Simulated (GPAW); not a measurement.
System: cubic perovskite-type ZrPbO3, space group Pm-3m (No. 221), 5 atoms in the cell.

```cif
data_structure
_symmetry_space_group_name_H-M 'Pm-3m'
_symmetry_Int_Tables_number 221
_cell_length_a 4.2089
_cell_length_b 4.2089
_cell_length_c 4.2089
_cell_angle_alpha 90.000
_cell_angle_beta 90.000
_cell_angle_gamma 90.000
_cell_volume 74.56
loop_
_atom_site_label
_atom_site_type_symbol
_atom_site_symmetry_multiplicity
_atom_site_Wyckoff_symbol
_atom_site_fract_x
_atom_site_fract_y
_atom_site_fract_z
_atom_site_occupancy
Pb1 Pb 1 b 0.50000 0.50000 0.50000 1
Zr1 Zr 1 a 0.00000 0.00000 0.00000 1
O1 O 3 d 0.00000 0.50000 0.00000 1
```

Method: PBE, PAW data sets generated in the run's folder for this functional, no spin polarisation, no spin-orbit coupling, 6×6×6 k mesh, 800 eV cutoff (GPAW).

What will the band structure and density of states look like? The path is Γ–X–M–Γ–R–X|M–R.

A semiconductor. The gap along this path is 2.27 eV and indirect, from the valence-band top at M to the conduction-band bottom at X; the smallest direct gap is 2.39 eV, at X. At R the top valence band lies only 0.02 eV lower. The top valence level at M is a single band, not degenerate (spin aside). The top valence band spans 0.8 eV and the lowest conduction band 3.1 eV. The direct gaps are 4.17 eV at M, 5.43 eV at R and 2.39 eV at X.

Spin-orbit coupling is left out, which matters for Pb. The cell is at −3 GPa in this functional. ZrPbO3 is cubic only at high temperature; at room temperature it is distorted.

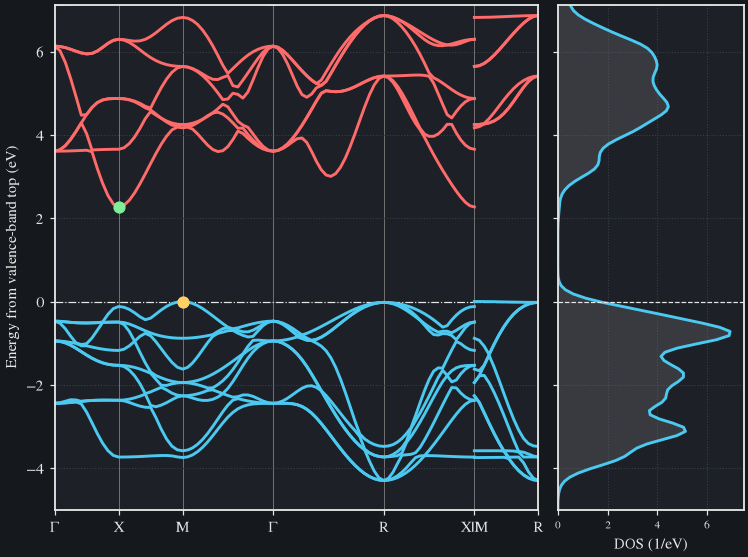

Band structure and density of states. Energies are counted from the top of the valence band. The DOS curve is built from the levels of the k mesh with Gaussians 0.55 eV wide, which also blur the band edges; ripples of that width can come from the mesh.

Run time: the PBE band structure behind this (5 atoms in its input) took 4.7 min (wall time) on one thread of Arm Neoverse V1. The host was shared with other jobs, which can slow a run.
